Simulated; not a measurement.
# Run report: In4As5, geometry relaxation (part 2 of 2)

Continued. System: In4As5 (slab, 9 atoms in the cell). Method: DFT PBE, scalar-relativistic, plane waves, PAW, no spin polarisation; cutoff 420 eV, 8×8×1 k-mesh, Gaussian smearing of 0.1 eV. The structure derives from an entry of the Crystallography Open Database. It belongs to a series of runs on one base structure; here: (1 0 0) slab, atoms relaxed.

Output, continued
```
--- Per-component energies (eV) ---
  E_band       = -2384.233024
  E_kinetic    = 1477.947038
  E_local      = -98398.580955  (includes V_loc(G=0)·N_el)
  E_nonlocal   = -1886.019914
  E_hartree    = 48629.222755
  E_xc         = -1250.691039
  E_vxc        = -784.272299  (∫ρ·V_xc dr)
  E_paw        = -25794.492414  (= ΣΔE_a)
  E_vpaw       = -51.719420  (= ΣTr[D̂ρ^β])
  E_aug_tail   = 0.000146  (compensation charges beyond the density's cutoff)
  E_efield     = 0.000000  (sawtooth field / dipole correction)
  E_vefield    = 0.000000  (∫n·V_field dr)
  E_ewald      = 30551.913179
  E_smearing   = -0.033907  (= −TS)
  E_closure    = -0.000000  (closes the sum)
  Σ components = -46670.735110   (vs F -46670.735110, Δ=0.00e0)
--- Forces (eV/Å), atoms counted from 1 ---
  atom   1  As     0.00000000     0.00000000     0.00958458
  atom   2  In     0.00000000     0.00000000    -0.01392919
  atom   3  As     0.00000000     0.00000000     0.00226391
  atom   4  In     0.00000000     0.00000000     0.00950766
  atom   5  As     0.00000000     0.00000000    -0.00000197
  atom   6  In     0.00000000     0.00000000    -0.00950173
  atom   7  As     0.00000000     0.00000000    -0.00226749
  atom   8  In     0.00000000     0.00000000     0.01393787
  atom   9  As     0.00000000     0.00000000    -0.00959274
  max |Σ_I F_I| component: 9.10e-7 eV/Å
--- Band table (eV; the first three rows and the last of 25) ---
  k-point 0: bands = ["-34.3398", "-34.3398", "-34.3204", "-34.3204", "-34.3163", "-34.3162", "-34.3100", "-34.3044", "-34.3044", "-34.2854", "-34.2854", "-34.2687", "-34.2687", "-34.2651", "-34.2651", "-34.2562", "-34.2562", "-34.2441", "-34.2441", "-34.2406", "-34.2406", "-34.1744", "-34.1743", "-34.1689", "-34.1688", "-13.6850", "-13.6172", "-13.5561", "-13.5561", "-13.5252", "-13.5252", "-13.4919", "-13.4783", "-13.4614", "-13.4530", "-13.2885", "-13.2871", "-13.2138", "-13.2138", "-13.1811", "-13.1811", "-13.1423", "-13.1421", "-13.0995", "-13.0995", "-10.6107", "-10.1566", "-9.6232", "-8.9917", "-8.8301", "-4.3548", "-3.2850", "-2.0456", "-1.2235", "-1.2235", "-0.7777", "-0.7036", "-0.7036", "-0.0784", "-0.0784", "0.5182", "0.5182", "0.8059", "1.3251", "1.3251", "1.8058", "2.5761", "2.7409", "2.8629", "3.1957", "3.2270", "3.7071", "4.2502", "5.1884", "5.1885", "5.7752", "5.9446"]
  k-point 1: bands = ["-34.3397", "-34.3397", "-34.3204", "-34.3204", "-34.3163", "-34.3162", "-34.3100", "-34.3044", "-34.3044", "-34.2854", "-34.2854", "-34.2688", "-34.2687", "-34.2651", "-34.2651", "-34.2562", "-34.2562", "-34.2440", "-34.2440", "-34.2406", "-34.2406", "-34.1744", "-34.1744", "-34.1689", "-34.1688", "-13.6811", "-13.6151", "-13.5652", "-13.5548", "-13.5302", "-13.5264", "-13.4889", "-13.4769", "-13.4624", "-13.4549", "-13.2845", "-13.2829", "-13.2191", "-13.2134", "-13.1900", "-13.1808", "-13.1413", "-13.1373", "-13.1012", "-13.1010", "-10.5196", "-10.0785", "-9.5679", "-8.9625", "-8.8147", "-4.3742", "-3.4278", "-2.3713", "-1.5581", "-1.3735", "-1.1417", "-0.9049", "-0.6391", "-0.1747", "-0.0442", "0.4331", "0.4995", "0.6471", "1.0415", "1.3412", "2.1609", "2.7802", "2.8143", "3.1377", "3.4973", "3.7941", "4.1598", "4.6452", "5.1050", "5.2172", "5.7354", "5.9999"]
  k-point 2: bands = ["-34.3397", "-34.3396", "-34.3205", "-34.3204", "-34.3162", "-34.3161", "-34.3100", "-34.3045", "-34.3044", "-34.2854", "-34.2854", "-34.2688", "-34.2687", "-34.2651", "-34.2650", "-34.2562", "-34.2562", "-34.2440", "-34.2439", "-34.2406", "-34.2406", "-34.1744", "-34.1744", "-34.1689", "-34.1687", "-13.6726", "-13.6143", "-13.5846", "-13.5512", "-13.5391", "-13.5297", "-13.4818", "-13.4731", "-13.4649", "-13.4593", "-13.2793", "-13.2735", "-13.2276", "-13.2125", "-13.2086", "-13.1803", "-13.1389", "-13.1269", "-13.1054", "-13.1047", "-10.2632", "-9.8667", "-9.4362", "-8.9393", "-8.7588", "-4.4580", "-3.8495", "-3.1055", "-2.4563", "-1.8903", "-1.1449", "-0.9103", "-0.4658", "-0.3503", "0.0296", "0.1151", "0.4201", "0.5145", "0.6155", "1.3806", "2.3343", "2.6150", "2.9931", "3.0890", "4.6929", "4.8117", "5.0269", "5.3013", "5.5237", "5.6318", "5.8010", "5.9946"]
  k-point 24: bands = ["-34.3393", "-34.3393", "-34.3205", "-34.3205", "-34.3160", "-34.3158", "-34.3101", "-34.3045", "-34.3045", "-34.2855", "-34.2854", "-34.2689", "-34.2689", "-34.2648", "-34.2648", "-34.2563", "-34.2563", "-34.2436", "-34.2436", "-34.2407", "-34.2407", "-34.1745", "-34.1745", "-34.1686", "-34.1686", "-13.7042", "-13.6497", "-13.6307", "-13.5212", "-13.5074", "-13.5074", "-13.4867", "-13.4867", "-13.4601", "-13.4601", "-13.2651", "-13.2629", "-13.2609", "-13.2606", "-13.1641", "-13.1641", "-13.1249", "-13.1249", "-13.1063", "-13.1063", "-9.0576", "-8.9740", "-8.9548", "-8.5040", "-8.5036", "-4.8090", "-4.8090", "-4.4711", "-4.4711", "-1.7699", "-1.7699", "-1.6988", "-1.6838", "-1.4353", "-1.3183", "-1.3183", "-0.1875", "-0.1228", "0.0381", "0.0381", "2.9287", "3.1385", "3.3326", "3.3326", "4.1776", "4.3671", "4.3671", "4.5947", "5.4646", "6.7147", "7.2338", "7.2338"]
--- Relaxed structure (4 steps of the walk, 4 accepted, 0 SCFs on fresh bases) ---
  F+E_penalty+E_count = -46670.73510955 eV   max|allowed force component| = 1.394e-2 eV/Å
  atoms:
    - { symbol: As, position: [0.0, 0.5, 0.27383905500109434] }
    - { symbol: In, position: [0.5, 0.5, 0.329180604727359] }
    - { symbol: As, position: [0.5, 0.0, 0.38745687464675743] }
    - { symbol: In, position: [0.0, 0.0, 0.44306447746280764] }
    - { symbol: As, position: [0.0, 0.5, 0.49999999023979513] }
    - { symbol: In, position: [0.5, 0.5, 0.5569354639574225] }
    - { symbol: As, position: [0.5, 0.0, 0.6125431183759631] }
    - { symbol: In, position: [0.0, 0.0, 0.6708193714360992] }
    - { symbol: As, position: [0.0, 0.5, 0.7261610441527017] }
```

Trajectory as extended XYZ (Å, eV, eV/Å), 4 frames, from step=1 to step=4
```
9
Lattice="4.3747 0.0000 0.0000 0.0000 4.3747 0.0000 0.0000 0.0000 27.3735" Properties=species:S:1:pos:R:3:forces:R:3 step=1 energy=-46670.72106
As    0.0000    2.1873    7.5000    0.0000   0.0000   0.0959
In    2.1873    2.1873    9.0467    0.0000   0.0000  -0.2723
As    2.1873    0.0000   10.5934    0.0000   0.0000   0.2414
In    0.0000    0.0000   12.1401    0.0000   0.0000  -0.1086
As    0.0000    2.1873   13.6868    0.0000   0.0000   0.0000
In    2.1873    2.1873   15.2334    0.0000   0.0000   0.1085
As    2.1873    0.0000   16.7801    0.0000   0.0000  -0.2414
In    0.0000    0.0000   18.3268    0.0000   0.0000   0.2723
As    0.0000    2.1873   19.8735    0.0000   0.0000  -0.0959
9
Lattice="4.3747 0.0000 0.0000 0.0000 4.3747 0.0000 0.0000 0.0000 27.3735" Properties=species:S:1:pos:R:3:forces:R:3 step=2 energy=-46670.72976
As    0.0000    2.1873    7.4691    0.0000   0.0000   0.0199
In    2.1873    2.1873    8.9810    0.0000   0.0000   0.1112
As    2.1873    0.0000   10.6132    0.0000   0.0000  -0.1688
In    0.0000    0.0000   12.1226    0.0000   0.0000   0.0657
As    0.0000    2.1873   13.6868    0.0000   0.0000   0.0000
In    2.1873    2.1873   15.2509    0.0000   0.0000  -0.0656
As    2.1873    0.0000   16.7604    0.0000   0.0000   0.1688
In    0.0000    0.0000   18.3925    0.0000   0.0000  -0.1111
As    0.0000    2.1873   19.9045    0.0000   0.0000  -0.0199
9
Lattice="4.3747 0.0000 0.0000 0.0000 4.3747 0.0000 0.0000 0.0000 27.3735" Properties=species:S:1:pos:R:3:forces:R:3 step=3 energy=-46670.73511
As    0.0000    2.1873    7.4959    0.0000   0.0000   0.0095
In    2.1873    2.1873    9.0108    0.0000   0.0000  -0.0138
As    2.1873    0.0000   10.6061    0.0000   0.0000   0.0022
In    0.0000    0.0000   12.1282    0.0000   0.0000   0.0096
As    0.0000    2.1873   13.6868    0.0000   0.0000   0.0000
In    2.1873    2.1873   15.2453    0.0000   0.0000  -0.0096
As    2.1873    0.0000   16.7675    0.0000   0.0000  -0.0022
In    0.0000    0.0000   18.3627    0.0000   0.0000   0.0138
As    0.0000    2.1873   19.8776    0.0000   0.0000  -0.0095
9
Lattice="4.3747 0.0000 0.0000 0.0000 4.3747 0.0000 0.0000 0.0000 27.3735" Properties=species:S:1:pos:R:3:forces:R:3 step=4 energy=-46670.73511
As    0.0000    2.1873    7.4959    0.0000   0.0000   0.0096
In    2.1873    2.1873    9.0108    0.0000   0.0000  -0.0139
As    2.1873    0.0000   10.6061    0.0000   0.0000   0.0023
In    0.0000    0.0000   12.1282    0.0000   0.0000   0.0095
As    0.0000    2.1873   13.6868    0.0000   0.0000   0.0000
In    2.1873    2.1873   15.2453    0.0000   0.0000  -0.0095
As    2.1873    0.0000   16.7675    0.0000   0.0000  -0.0023
In    0.0000    0.0000   18.3627    0.0000   0.0000   0.0139
As    0.0000    2.1873   19.8776    0.0000   0.0000  -0.0096
```

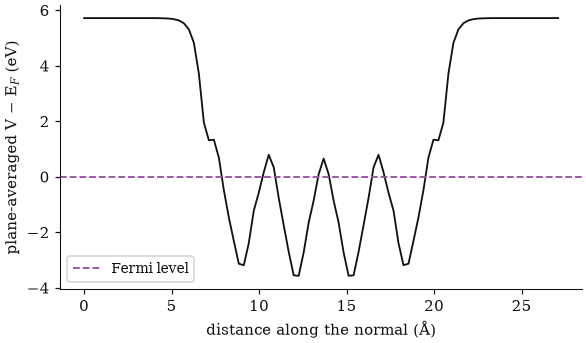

**Figure 1.** Plane average of the electrostatic potential energy of an electron across the cell, from the Fermi level. The vacuum level lies 5.71 eV above the Fermi level.

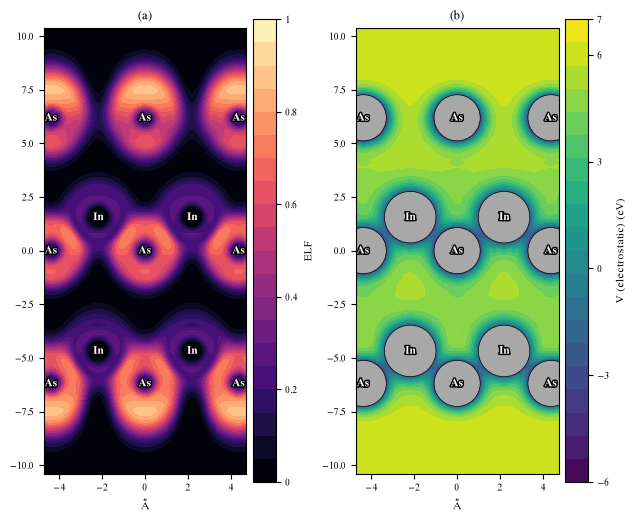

**Figure 2.** (a) ELF; (b) electrostatic potential energy of an electron on the (010) plane of the calculation cell, a cut from vacuum to vacuum. Grey discs, where drawn, cover atomic cores. The section cuts through As and In sites. In–As (2.66 Å): the ELF is about 0.55 at the midpoint. The plotted fields are those of the smooth pseudo-waves, so they aren't physical inside the PAW spheres.

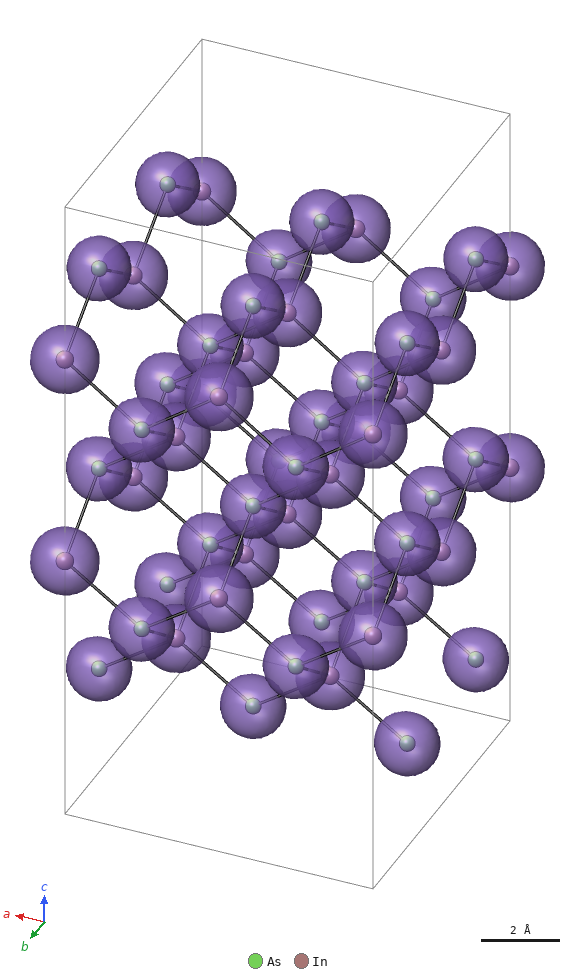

**Figure 3.** Isosurface of the valence charge density (pseudo) at 0.8 e/Å³ (purple), seen at an oblique angle. Sticks mark near contacts. At this value the density breaks into separate islands; it holds about 70 % of the electrons treated as valence (semicore included). It is pinched off along the In–As (2.66 Å) and In–As (2.71 Å) contacts. On the grid the lowest density along these lines, outside the cores, is 0.39 e/Å³ (In–As, 2.66 Å) and 0.35 e/Å³ (In–As, 2.71 Å).

This output came from the following input.

The input
```yaml
crystal:
  lattice:
    - [4.3746994652, 0.0, 0.0]
    - [0.0, 4.3746994652, 0.0]
    - [0.0, 0.0, 27.3735186299]
  atoms:
    - { symbol: As, position: [0.0, 0.5, 0.2739874293] }
    - { symbol: In, position: [0.5, 0.5, 0.330490572] }
    - { symbol: As, position: [0.5, 0.0, 0.3869937146] }
    - { symbol: In, position: [0.0, 0.0, 0.4434968573] }
    - { symbol: As, position: [0.0, 0.5, 0.5] }
    - { symbol: In, position: [0.5, 0.5, 0.5565031427] }
    - { symbol: As, position: [0.5, 0.0, 0.6130062854] }
    - { symbol: In, position: [0.0, 0.0, 0.669509428] }
    - { symbol: As, position: [0.0, 0.5, 0.7260125707] }
basis:
  ecutwfc: 420
kpoints:
  mp_grid: { grid: [8, 8, 1] }
hamiltonian:
  xc: pbe
scf:
  occupations: { method: gaussian, width: 0.1 }
output:
  forces: true
  eigenvalues: true
  write_density: true
  write_potential: true
  elf: true
  volumetric_format: npy
relax:
  adjacent_minimum: "off"
  f_tol: 0.02
  max_steps: 60
efield:
  axis: 3
  dipole_correction: true
  ramp_width: 0.04
```

Launch command:
```bash
dft run input.yaml --threads 1 --pin off --max-ram 2560MiB --backend cpu --events-out ev --progress --plain --runs-dir out
```

Key numbers

```csv
quantity,value
outcome,converged
electrons treated,127
free energy,−46670.7351 eV
"work function, top face",5.71 eV
"work function, bottom face",5.71 eV
Fermi energy,0.518 eV
gap on the k-point mesh,none (metallic)
final volume,523.87 Å³
work function (upper face),5.71 eV
largest force (length of the vector) at the end,0.014 eV/Å
hardware,"1 thread of Arm Neoverse V1, 24 GiB of memory available, shared host"
wall time,7.4 min
peak memory,1 GiB
```

Remarks

Warnings of the run: the exchange-correlation potential is rough where the density is thin.
